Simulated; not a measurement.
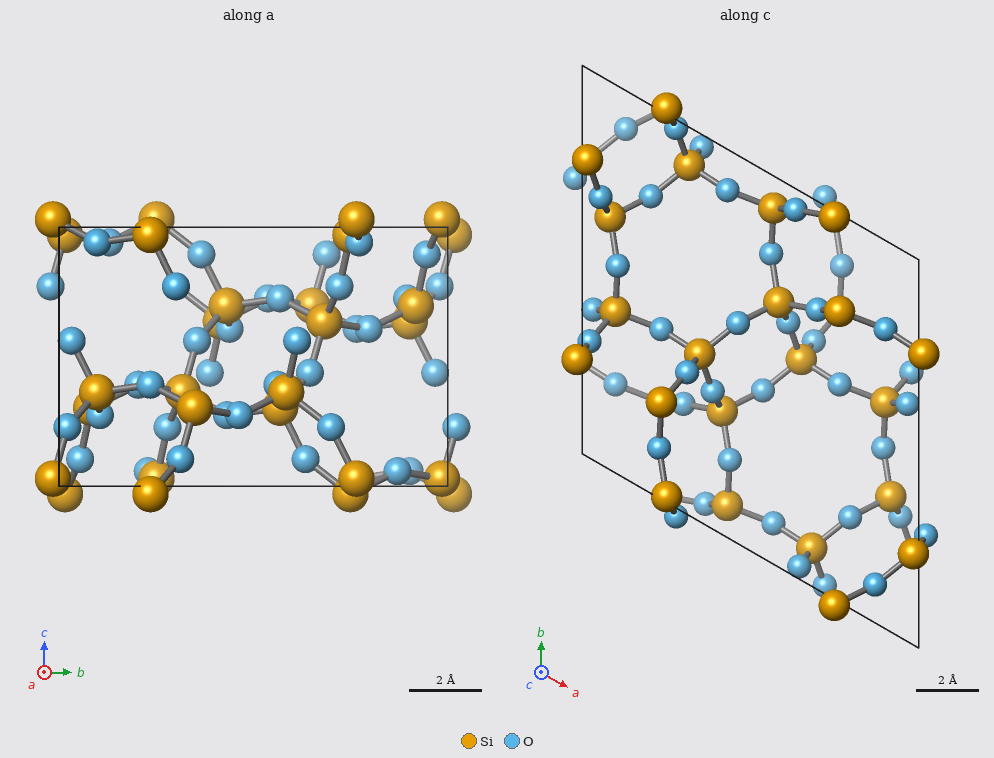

The figure gives a ball-and-stick picture of the atoms, viewed along the a axis and along the c axis. The box is the conventional unit cell; atoms on or close to its faces, edges and corners are drawn wherever they repeat.

SiO$_{2}$, space group R-3 (No. 148), a = 12.54 Å, b = 12.54 Å, c = 7.24 Å, α = 90.00°, β = 90.00°, γ = 120.00°.

Electronic-structure method: unnamed code, DFT LDA, scalar-relativistic, plane waves, PAW. Parameters: a kinetic-energy cutoff of 420 eV, k-points about 0.17 Å⁻¹ apart, Gaussian smearing of 0.02 eV, no spin polarisation.

Q: Does it come out as a metal, or with a gap?

A: An insulator at this level, with a gap of 5.65 eV on the k-mesh (the true edges may lie between mesh points, so the gap can be somewhat smaller).

Provenance: a structure listed in the Materials Project. It was relaxed at fixed volume with the program, DFT LDA, scalar-relativistic, plane waves, PAW.

Time and hardware: the LDA fixed-volume relaxation behind this (18 atoms in its input) took 45 s on 4 threads of Intel Xeon 6975P-C (Granite Rapids), with a peak memory of 1.2 GiB. The host was shared, and the program was a development build.
